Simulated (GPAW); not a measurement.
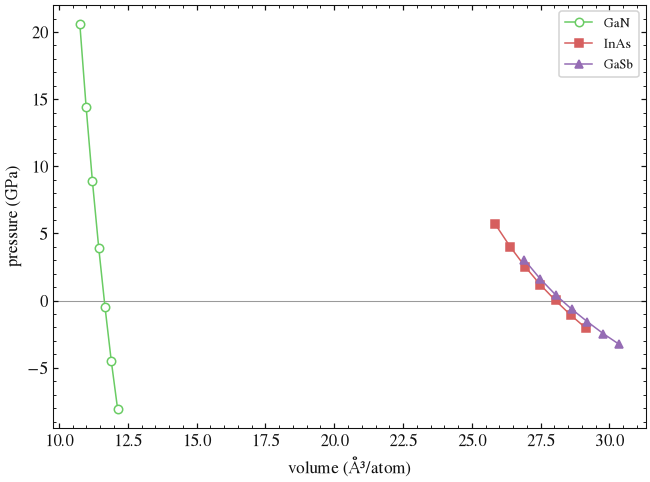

The picture above shows the pressure against volume, with one curve for each compound, for GaN, GaSb and InAs (all in space group F-43m (No. 216)).

How it was computed, with GPAW 26.7.0: PAW DFT in plane waves, on a grid or in atomic orbitals, no spin polarisation; energies at scaled volumes of the given cell, shape and fractions fixed, counted from the fit's minimum, third-order Birch-Murnaghan fit. Level: SCAN with D3.

occupations Fermi–Dirac; smearing width 0.05 eV; potentials GPAW PAW data sets (gpaw data 1.2.1).

Settings that differ: GaN: wave cutoff 800 eV, k mesh 10×10×10; InAs: wave cutoff 600 eV, k mesh 6×6×6; GaSb: wave cutoff 600 eV, k mesh 6×6×6.

Tabulate the plotted points.

GaN:
| volume (Å³/atom) | pressure (GPa) |
| --- | --- |
| 10.76 | 20.61 |
| 10.99 | 14.43 |
| 11.21 | 8.90 |
| 11.44 | 3.95 |
| 11.67 | −0.48 |
| 11.90 | −4.51 |
| 12.13 | −8.06 |

InAs:
| volume (Å³/atom) | pressure (GPa) |
| --- | --- |
| 25.84 | 5.72 |
| 26.39 | 4.02 |
| 26.94 | 2.52 |
| 27.49 | 1.18 |
| 28.04 | 0.01 |
| 28.59 | −1.07 |
| 29.14 | −2.04 |

GaSb:
| volume (Å³/atom) | pressure (GPa) |
| --- | --- |
| 26.91 | 3.04 |
| 27.48 | 1.63 |
| 28.05 | 0.41 |
| 28.62 | −0.63 |
| 29.20 | −1.57 |
| 29.77 | −2.45 |
| 30.34 | −3.24 |

Caveats: the fit and the printed pressures may not fully agree, or the minimum may lie near the end of the range.

Time and hardware: 3 timed runs behind this (SCAN+D3 equation of state; inputs of 2 atoms) took 3.5 to 5.7 min of wall time each, on one thread of Arm Neoverse V1 or Arm Neoverse V2. The hosts were shared with other jobs.
